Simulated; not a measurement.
# Run report: MoSi₂, field-gradient calculation

System: MoSi₂ (I4/mmm, 3 atoms in the cell).
Method: DFT, PBE, PAW with the program's default frozen-core files, scalar-relativistic, no spin polarisation.

The structure derives from an entry of the Crystallography Open Database. Its volume is 0.98 times that of the source entry. It belongs to a series of runs on one base structure; here: volume scaled by 0.98, PAW files. Figures and captions count atoms from 1; the log counts them from 0 in places.

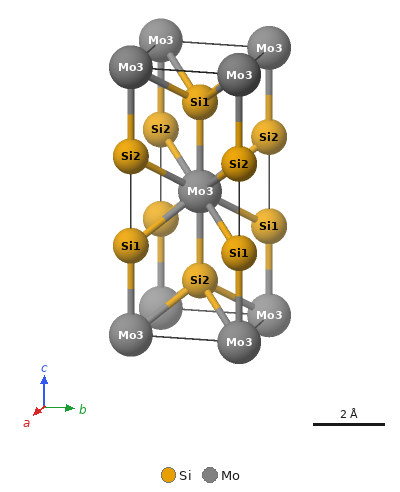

The input geometry (ball-and-stick view of the cell 2 times as large as that of the calculation, set on its symmetry axes, seen slightly off an axis; atoms are numbered from 1 in the order of the input).

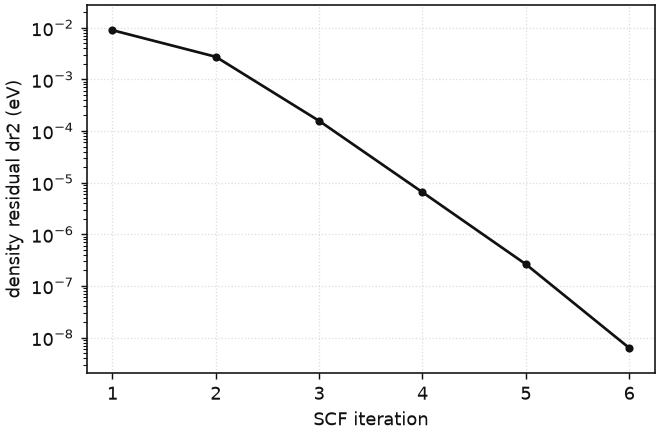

Convergence of the self-consistent field: density residual dr2 against the SCF iteration. The residual falls at every step.

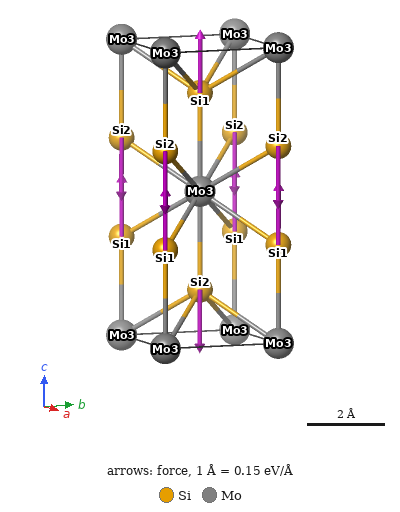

Forces on the atoms as pink arrows (ball-and-stick view of the cell 2 times as large as that of the calculation, set on its symmetry axes, seen slightly off an axis; atoms are numbered from 1 in the order of the input). The largest act on Si1, Si2 (0.25 eV/Å). The geometry is not a stationary point of this energy.

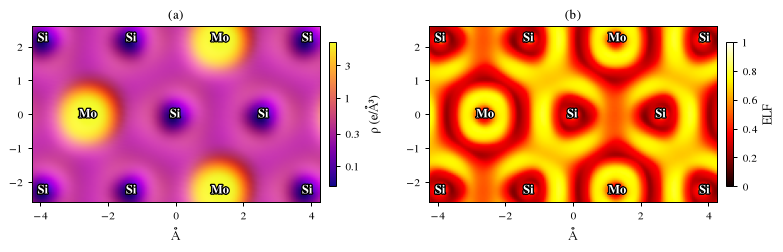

(a) valence charge density (pseudo); (b) electron localisation function on the (11̄0) plane of the conventional cell. Si–Mo (2.60 Å): ρ is about 0.41 e/Å³ halfway; the ELF is about 0.40 at the midpoint. Away from the nuclei the density in this plane falls to 0.31 e/Å³ at its lowest. The strong features right at Mo lie inside the PAW spheres (semicore, d or f shells) and say nothing about bonding. The fields are those of the smooth PAW valence density.

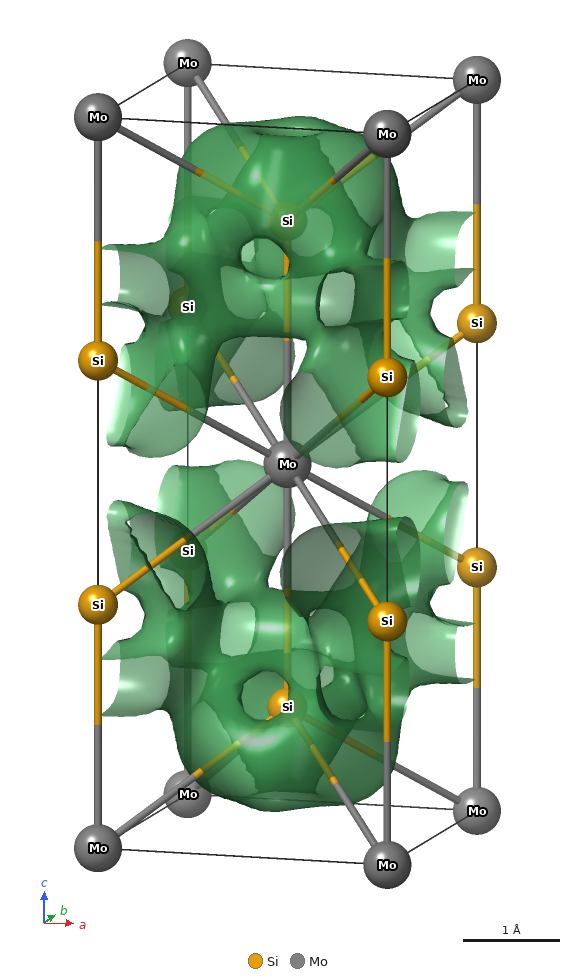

Isosurface of the ELF at 0.55 (green), seen slightly off an axis. Only the valence region is drawn (cores and ρ < 0.01 e/Å³ removed). Sticks mark near contacts. The outline is the cell set on symmetry axes. The ELF exceeds this value in sheets that run through the cell in two directions, counted in one cell of 6 atoms. Along the contacts the grid gives the following. Si–Mo (2.60 Å): the ELF is about 0.40 at the midpoint.

The input and output of the run follow.

**Input**
```yaml
crystal:
  lattice:
    - [-1.5892614214, 1.5892614214, 3.9041200105]
    - [1.5892614214, -1.5892614214, 3.9041200105]
    - [1.5892614214, 1.5892614214, -3.9041200105]
  atoms:
    - { symbol: Si, position: [0.333, 0.333, 0.0] }
    - { symbol: Si, position: [0.667, 0.667, 0.0] }
    - { symbol: Mo, position: [0.0, 0.0, 0.0] }
kpoints:
  mp_grid: { grid: [12, 12, 16] }
scf:
  occupations: { method: fermi_dirac, width: 0.03 }
hamiltonian:
  xc: pbe
  pseudopotentials: { kind: paw }
output:
  forces: true
  stress: true
  eigenvalues: true
  efg: { contact_densities: true }
  write_density: true
  write_potential: true
  elf: true
  volumetric_format: npy
```

Run as:
```bash
dft run input.yaml --threads 1 --pin off --max-ram 6144MiB --backend cpu --events-out ev --progress --plain --runs-dir out
```

**What the program printed**
```
Warning: crystal.symmetry: narrowed to the stabiliser of the k-point mesh — unitary ops 16 → 4; excluded 12 operations that carry a point of the 12×12×16 mesh (shift [0, 0, 0]) off the mesh (the run samples exactly the mesh kpoints.mp_grid names, as under crystal.symmetry.detect: false, and its converged state has the mesh's symmetry, not the crystal's; ε∞, the Born charges and the force constants of a linear response (`dielectric:` by the response, `phonons.method: dfpt`) are averaged over those of the crystal's operations that the state keeps within a tolerance, where `mesh_tensors`, `unaveraged_element` or `gamma_mean_max_change_ev_ang2` stands beside them; a row that `dielectric.field_direction` solves alone is averaged likewise, with nothing beside; a Γ-centred mesh of equal divisions is mapped onto itself by every operation and keeps the whole group, as does a half-shifted one under kpoints.further_shifts: images)
Mo: output.efg is read without spin–orbit coupling, which moves field gradients at and beside such atoms by some per cent and up to a factor of two; PAW files take it under magnetization.noncollinear and magnetization.spin_orbit
Engine: dft, aarch64-unknown-linux-gnu
Pseudopotentials: kind: paw
Pseudopotential: Si, paw, valence charge 4, recommended cutoff 420 eV (normal), Si.paw
Pseudopotential: Mo, paw, valence charge 14, recommended cutoff 420 eV (normal), Mo.paw
Functional definition: PBE
  parameter kappa = 0.804
  parameter beta = 0.06672455060314922
  exchange = pbe_x(kappa = kappa, mu = beta*pi^2/3)
  correlation = pbe_c(beta = beta)
Crystal: 3 atoms, lattice volume = 39.443 Å³
Basis set: ecut = 420 eV, 769 PW (Γ), exchange–correlation on 64×64×64 points (8 copies of the dense FFT grid, shifted against one another)
Bands: 15, of which v1, the nominal top of the filled ones, is band 11 counted from 1 (10 counted from 0)
Symmetry: 4 space group operations
k-points: 632 of 2304
Non-local potential: Si, projectors of the file, l = 0: 2, l = 1: 2, l = 2: 2
Non-local potential: Mo, projectors of the file, l = 0: 3, l = 1: 2, l = 2: 2, l = 3: 1
PAW form: soft (Blöchl's): semilocal exchange-correlation on the pseudo side does not see the compensation charge
PAW one-centre angular grid: Si, 110 points (default); XC on 64 Gauss nodes
PAW one-centre angular grid: Mo, 590 points (default); XC on 64 Gauss nodes
Initial density: superposition of atomic densities (neutral atoms: chi_scale 0, normalization atom), corrected by the library's trained network
Initial wavefunctions: pseudopotential atomic-orbital guess
Functional: x = pbe(κ = 0.804, μ = 0.2195149727645171), c = pbe(β = 0.06672455060314922)
SCF iter   1: F=—  HF=-6229.096811 eV  |F-HF|=—  |Δ(HF+E_count)|=         —  Δρ=4.85e-3  dr2=8.97e-3  ethr=1.77e-3  ⟨swp⟩=5.9  Hψ=55688  notcnv=0
preconditioner: auto → Kerker (q_TF=auto, 2.475 Å⁻¹)  [metal: Δε(μ)=0.009 eV  Ē_g=7.858 eV  σ=0.030 eV  W_gap=0.08  n_scr=10 (ndim 8)  ℏωp=22.1 eV  f_vac=0.000  D(μ)=0.24/eV (n_scr^D=0)]
SCF iter   2: F=—  HF=-6229.095501 eV  |F-HF|=—  |Δ(HF+E_count)|=   1.31e-3  Δρ=2.63e-3  dr2=2.74e-3  ethr=4.08e-5  ⟨swp⟩=1.3  Hψ=14825  notcnv=0
SCF iter   3: F=—  HF=-6229.094895 eV  |F-HF|=—  |Δ(HF+E_count)|=   6.06e-4  Δρ=4.57e-4  dr2=1.57e-4  ethr=1.24e-5  ⟨swp⟩=2.7  Hψ=15766  notcnv=0
SCF iter   4: F=—  HF=-6229.094862 eV  |F-HF|=—  |Δ(HF+E_count)|=   3.36e-5  Δρ=1.49e-4  dr2=6.51e-6  ethr=7.14e-7  ⟨swp⟩=2.3  Hψ=12636  notcnv=0
SCF iter   5: F=—  HF=-6229.094864 eV  |F-HF|=—  |Δ(HF+E_count)|=   2.13e-6  Δρ=2.58e-5  dr2=2.63e-7  ethr=2.96e-8  ⟨swp⟩=2.1  Hψ=13393  notcnv=0
SCF iter   6: F=-6229.094864 eV  HF=-6229.094864 eV  |F-HF|=2.46e-9  |Δ(HF+E_count)|=   1.63e-8  Δρ=4.34e-6  dr2=6.30e-9  ethr=4.55e-10  ⟨swp⟩=8.5  Hψ=60439  notcnv=0
SCF 1 converged in 6 iterations: F = -6229.094864 eV  dr2 = 6.30e-9
  greatest PAW one-centre occupation: 0.998 electrons in one spin orbital (limit 2), on the Mo atom at site 2 (counted from 0), in its partial waves of l = 0
SCF converged after 6 iterations
Free energy (F): -6229.094864 eV
Harris-Foulkes:  -6229.094864 eV  (|F-HF|=2.46e-9)
Internal energy: -6229.094168 eV  (E = F + TS)
E sigma→0 (E₀):  -6229.094516 eV
Entropy (-TS):   -0.000695 eV (-0.232 meV/atom)
Fermi energy:    16.392015 eV
--- Per-component energies (eV) ---
  E_band       = -39.092360
  E_kinetic    = 533.189770
  E_local      = -1133.758305  (includes V_loc(G=0)·N_el)
  E_nonlocal   = 192.986773
  E_hartree    = 423.718686
  E_xc         = -299.207361
  E_vxc        = -329.799309  (∫ρ·V_xc dr)
  E_paw        = -4226.963982  (= ΣΔE_a)
  E_vpaw       = -149.146448  (= ΣTr[D̂ρ^β])
  E_aug_tail   = 0.000033  (compensation charges beyond the density's cutoff)
  E_ewald      = -1719.059780
  E_smearing   = -0.000695  (= −TS)
  E_closure    = 0.000000  (closes the sum)
  Σ components = -6229.094864   (vs F -6229.094864, Δ=0.00e0)
--- Forces (eV/Å), atoms counted from 1 ---
  atom   1  Si     0.00074721     0.00074721     0.25175365
  atom   2  Si    -0.00074721    -0.00074721    -0.25175365
  atom   3  Mo     0.00000000     0.00000000     0.00000000
  max |Σ_I F_I| component: 5.92e-31 eV/Å
--- Stress (GPa, compression-positive) ---
        7.044744       0.015774      -0.006342
        0.015774       7.044744      -0.006342
       -0.006342      -0.006342       6.407466
  P = ⅓ Tr σ = 6.8323 GPa (68.323 kbar)
--- PAW observables at the nuclei: V_zz in 10²¹ V/m², potentials from the cell's mean, atoms counted from 1 ---
  atom   1  Si V_zz =    -1.221265   η = 0.0055   by run symmetry: allowed
            electrostatic potential = -1368.650625 V   contact ρ = 12810.414175 e/Å³
  atom   2  Si V_zz =    -1.221265   η = 0.0055   by run symmetry: allowed
            electrostatic potential = -1368.650625 V   contact ρ = 12810.414175 e/Å³
  atom   3  Mo V_zz =    -6.072326   η = 0.0107   by run symmetry: allowed
            electrostatic potential = -6358.419140 V   contact ρ = 595249.110972 e/Å³
--- Band table (eV; the first three rows and the last of 632) ---
  k-point 0: bands = ["-44.3439", "-18.5217", "-18.4094", "-18.4084", "2.7478", "9.8992", "12.9276", "13.2525", "13.6503", "13.6508", "16.7866", "19.4037", "19.5719", "20.0629", "20.0633"]
  k-point 1: bands = ["-44.3424", "-18.5196", "-18.4189", "-18.4183", "2.8710", "10.0106", "12.4522", "13.2903", "13.3274", "14.1602", "16.3262", "19.1884", "19.6701", "19.8751", "20.1195"]
  k-point 2: bands = ["-44.3381", "-18.5137", "-18.4480", "-18.4436", "3.2337", "10.3147", "11.8538", "12.5867", "13.4078", "14.7544", "15.2755", "18.7416", "19.8054", "20.0213", "20.2420"]
  k-point 631: bands = ["-44.3433", "-18.5486", "-18.4112", "-18.4102", "4.6098", "6.2520", "12.7548", "14.0226", "15.7610", "15.7617", "15.8420", "15.8423", "16.9271", "21.0705", "21.7658"]
```

**File rho_z.tsv**
```
# z_ang	rho[e/angstrom^3]
# format = dft-planar-average/11
# lattice	-1.589261421	1.589261421	3.904120010
# lattice	1.589261421	-1.589261421	3.904120010
# lattice	1.589261421	1.589261421	-3.904120010
# sites	3
# site	14	0.000000000	0.000000000	2.600143927
# site	14	0.000000000	0.000000000	5.208096094
# site	42	0.000000000	0.000000000	0.000000000
0.000000	8.699048e-1
0.140777	8.638529e-1
0.281553	8.456218e-1
0.422330	8.151555e-1
0.563106	7.728743e-1
0.703883	7.202178e-1
0.844659	6.599238e-1
0.985436	5.957933e-1
1.126212	5.320352e-1
1.266989	4.725461e-1
1.407765	4.203853e-1
1.548542	3.774638e-1
1.689318	3.444108e-1
1.830095	3.207013e-1
1.970871	3.051167e-1
2.111648	2.963645e-1
2.252424	2.935498e-1
2.393201	2.963645e-1
2.533977	3.051167e-1
2.674754	3.207013e-1
2.815530	3.444108e-1
2.956307	3.774638e-1
3.097083	4.203853e-1
3.237860	4.725461e-1
3.378636	5.320352e-1
3.519413	5.957933e-1
3.660189	6.599238e-1
3.800966	7.202178e-1
3.941742	7.728743e-1
4.082519	8.151555e-1
4.223295	8.456218e-1
4.364072	8.638529e-1
```

**Results in brief**

- outcome: converged
- space group (tolerance 0.01 Å): I4/mmm (139)
- electrons treated: 22
- free energy: −6229.0949 eV
- Fermi energy: 16.392 eV
- pressure: 6.83 GPa
- field gradient V_zz (10²¹ V/m²): Si −1.22, Si −1.22, Mo −6.07
- largest force (length of the vector): 0.252 eV/Å
- hardware: 1 thread of Arm Neoverse V1, 24 GiB of memory available, shared host
- wall time: 34 s
- peak memory: 0.61 GiB

**Remarks**

Warnings of the run: the field gradients leave out spin–orbit coupling; the k-point mesh lowers the symmetry that the run can use. The cell is under a pressure of 6.8 GPa at this level, so it is not at its volume of zero pressure.
